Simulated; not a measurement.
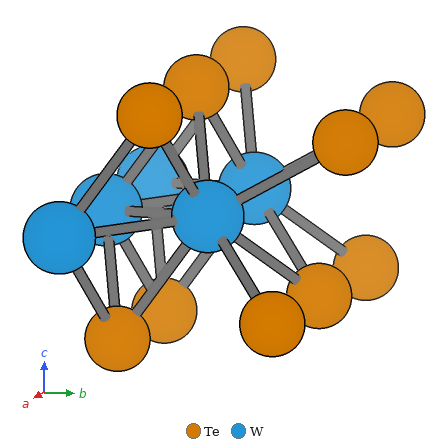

System: Te₂W (a slab or sheet, periodic in two directions). The picture shows the slab (repeated in the plane, vacuum cut away).

Structure:
```yaml
crystal:
  lattice:
    - [3.45240, 0.00000, 0.00000]
    - [0.00000, 6.26420, 0.00000]
    - [0.00000, 0.00000, 34.38520]
  atoms:
    - { symbol: Te, position: [0.50000, 0.20231, 0.43895] }
    - { symbol: Te, position: [0.00000, 0.71039, 0.45679] }
    - { symbol: W, position: [0.00000, 0.10301, 0.49700] }
    - { symbol: W, position: [0.50000, 0.45971, 0.50296] }
    - { symbol: Te, position: [0.50000, 0.85232, 0.54317] }
    - { symbol: Te, position: [0.00000, 0.36040, 0.56101] }
```

Input of one of the runs behind the figure:
```
crystal:
  lattice:
    - [3.5214619584, 0.0, 0.0]
    - [0.0, 6.3894732346, 0.0]
    - [0.0, 0.0, 34.3851623745]
  atoms:
    - { symbol: Te, position: [0.5, 0.2023123784, 0.4389522668] }
    - { symbol: Te, position: [0.0, 0.7103949261, 0.4567921505] }
    - { symbol: W, position: [0.0, 0.103006369, 0.4970045968] }
    - { symbol: W, position: [0.5, 0.4597074057, 0.5029555638] }
    - { symbol: Te, position: [0.5, 0.8523209758, 0.5431724756] }
    - { symbol: Te, position: [0.0, 0.3603961322, 0.5610082043] }
  periodic: [true, true, false]
basis:
  ecutwfc: 420
kpoints:
  mp_grid: { grid: [10, 6, 1] }
  band_path:
    path:
      - [0, 0, 0]
      - [0.5, 0, 0]
      - [0.5, 0.5, 0]
      - [0, 0.5, 0]
      - [0, 0, 0]
      - [0.5, 0.5, 0]
    npoints: 8
hamiltonian:
  xc: pbe
  dispersion: d3bj
scf:
  occupations: { method: gaussian, width: 0.1 }
output:
  forces: true
  stress: true
  eigenvalues: true
  write_density: true
  write_potential: true
  elf: true
  volumetric_format: npy
relax:
  adjacent_minimum: "off"
  f_tol: 0.01
  max_steps: 40
```

Launched with:
```bash
dft run input.yaml --threads 4 --pin off --max-ram 10240MiB --backend cpu --events-out ev --progress --plain --runs-dir out
```

How it was computed, with an electronic-structure code: a free-standing sheet under strain in its plane, atoms relaxed at each strain, energy counts from the given unstrained cell, the sheet is isolated along c, plane waves with PAW datasets, Γ-centred k mesh. Level: PBE with D3(BJ), no spin polarisation.

```tsv
setting	value
wave cutoff	420 eV
k mesh	10×6×1
occupations	Gaussian
smearing width	0.1 eV
boundary	isolated
strain kind	biaxial
```

What does the calculation give for the energy change against strain? The strain takes the values −4, −2, 0, 2, 4, 7 %.

The energy rises on both sides of the starting structure, which is therefore the lowest of these points. The energy change is 319 meV/cell at strain −4 % and 739 meV/cell at 7 %; the lowest computed point is at strain 0 % (0 meV/cell).

```csv
strain (%),energy change (meV/cell)
-4,319
-2,77
0,0
2,69
4,263
7,739
```

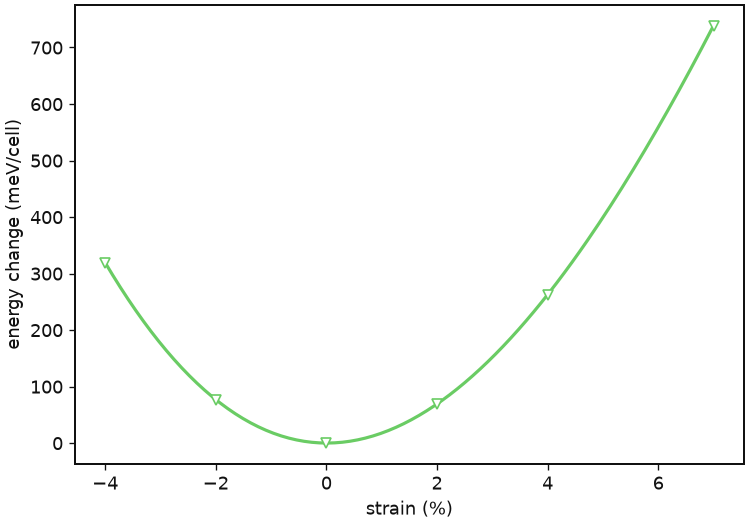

Note: a crossing between the sampled k points may be missed; structure snapped to symmetry; xc potential rough in thin density.

Wall times with 6 atoms in the input: PBE+D3(BJ) relaxation (5 runs), 62 to 88 s each on 4 threads of Intel Xeon 6975P-C (Granite Rapids); PBE+D3(BJ) cell relaxation, 2.1 min on 4 threads of Intel Xeon Platinum 8488C (Sapphire Rapids). Each time covers all that its run computed. The hosts were shared, so the times are rough. The program was a development build.
